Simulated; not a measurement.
This input was run:

```
crystal:
  lattice:
    - [7.15342945, 0.0, 0.0]
    - [-3.57671472, 6.19504978, 0.0]
    - [0.0, 0.0, 5.93749215]
  atoms:
    - { symbol: Cs, position: [0.3333, 0.6667, 0.75] }
    - { symbol: Cs, position: [0.6666, 0.3333, 0.25] }
    - { symbol: Ni, position: [0.0, 0.0, 0.0] }
    - { symbol: Ni, position: [0.0, 0.0, 0.5] }
    - { symbol: Cl, position: [0.15432, 0.30864, 0.25] }
    - { symbol: Cl, position: [0.84568, 0.15432, 0.75] }
    - { symbol: Cl, position: [0.69136, 0.84568, 0.25] }
    - { symbol: Cl, position: [0.84568, 0.69136, 0.75] }
    - { symbol: Cl, position: [0.15432, 0.84568, 0.25] }
    - { symbol: Cl, position: [0.30864, 0.15432, 0.75] }
  symmetry: { detect: false, time_reversal: true }
kpoints:
  mp_grid: { grid: [4, 4, 4], shift: [0, 0, 0] }
  band_path:
    path:
      - [0.0, 0.0, 0.0]
      - [0.50000006, -7.0e-08, 0.0]
      - [0.33333337, 0.33333322, 0.0]
      - [0.0, 0.0, 0.0]
      - [0.0, 0.0, 0.5]
      - [0.50000006, -7.0e-08, 0.5]
      - [0.33333337, 0.33333322, 0.5]
      - [0.0, 0.0, 0.5]
      - [0.50000006, -7.0e-08, 0.5]
      - [0.50000006, -7.0e-08, 0.0]
      - [0.33333337, 0.33333322, 0.5]
    npoints: 7
magnetization:
  spin_polarized: true
scf:
  occupations: { method: fermi_dirac }
  lower_state_search: "off"
  max_iter: 200
hamiltonian:
  pseudopotentials: { kind: paw }
  xc: lda
  hubbard:
    projectors: all-electron-ortho-atomic
    sites: [{ species: Ni, l: d, u: 7.01, j: 0.46 }]
basis:
  ecutwfc: 420
  fft_grid_basis: typed
output:
  forces: true
  stress: true
  eigenvalues: true
  bader: true
  populations: true
  elf: true
  write_potential: true
  volumetric_format: npy
  dos:
    e_range: [-12, 8]
    de: 0.05
    projected: { site_lists: { Cl: [Cl], Cs: [Cs], Ni: [Ni] } }
checkpoint:
  read: saved_state
```

Run as:
```bash
dft run input.yaml --threads 2 --pin off --max-ram 5120MiB --backend cpu --events-out ev --progress --plain --runs-dir out
```

What Bader charges does it give?

The Bader charges are Ni +1.02 e, Cs +0.86 e and Cl −0.63 e. Summed over the cell, Ni gives up most (2.0 e) and Cl takes most (3.8 e). Cs has the largest basins, 36.3 Å³ on average, and Ni the smallest, 10.5 Å³.

The atoms aren't at rest in this cell (largest force 0.3 eV/Å), so the relaxed material can differ.

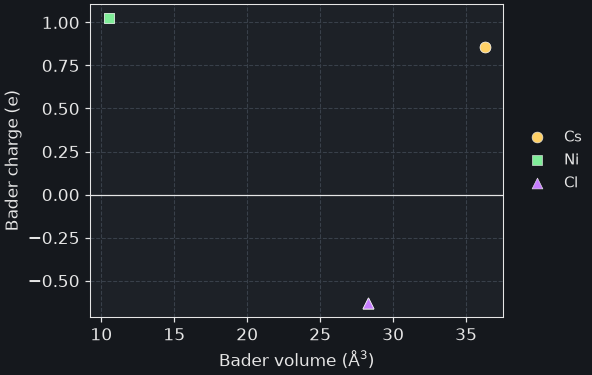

Bader charges of the atoms (positive: electrons lost), against the volumes of their basins.

The run behind this (10 atoms in its input) took 5.2 min (wall time) on 2 threads of Arm Neoverse N1, with a peak memory of 2 GiB. The host was shared, and the program was a development build.
